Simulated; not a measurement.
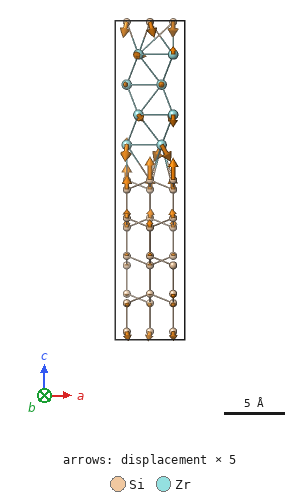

A relaxation of an interface cell of composition Zr$_{8}$Si$_{15}$. The starting structure is drawn; orange arrows show the displacements (the part carried along by the change of the cell is left out), magnified 5 times.

The picture is a ball-and-stick view of the cell of the calculation (origin shifted), seen along the b axis.

Case: film shifted by (0, 0) in the plane.

Theory: DFT PBE, scalar-relativistic, plane waves, PAW. (plane-wave cutoff 420 eV; k-point mesh 6 × 6 × 1; occupations gaussian; smearing width 0.1 eV; no spin polarisation; cell relaxed at fixed a, b, gamma, alpha, beta; force threshold 0.02 eV/Å; at most 70 steps)

What did the optimiser do to the structure, and how much energy did it gain?

The largest move relative to the cell is that of a Si atom, 0.40 Å along +c. By element the largest moves are Si 0.40 Å, Zr 0.33 Å. The drawn cell changes as follows: a = b unchanged at 6.699 Å, c 26.603 → 25.696 Å (−3.4 %); the volume changes by −3.4 %. Near-neighbour distances that change, for instance: Si–Zr 3.893 → 3.212 Å, Si–Zr 3.519 → 2.897 Å, Si–Zr 3.519 → 2.919 Å, Si–Zr 3.504 → 3.079 Å. Bond angles that change, for instance: Zr–Si–Zr 56.8° → 71.5°, Zr–Si–Zr 56.8° → 69.7°, Zr–Si–Zr 62.1° → 73.4°. Over 5 accepted moves (7 points after the start) the energy falls by 2.301 eV per cell of the calculation. Largest force component: 1.2 eV/Å at the start, 0.01 eV/Å at the end. Pressure: −3.17 GPa at the start and −1.91 GPa at the end. The line search rejected the trial step at point 5 of the run, counted from 0. At 1 point the geometry stayed and the basis and grid were re-selected for the new cell (energy shift of 3.1 meV per cell of the calculation at most each time). Cost: 6.1 min on 8 threads of Intel(R) Xeon(R) Processor @ 2.70GHz, on a shared host, peak memory 6.3 GiB.
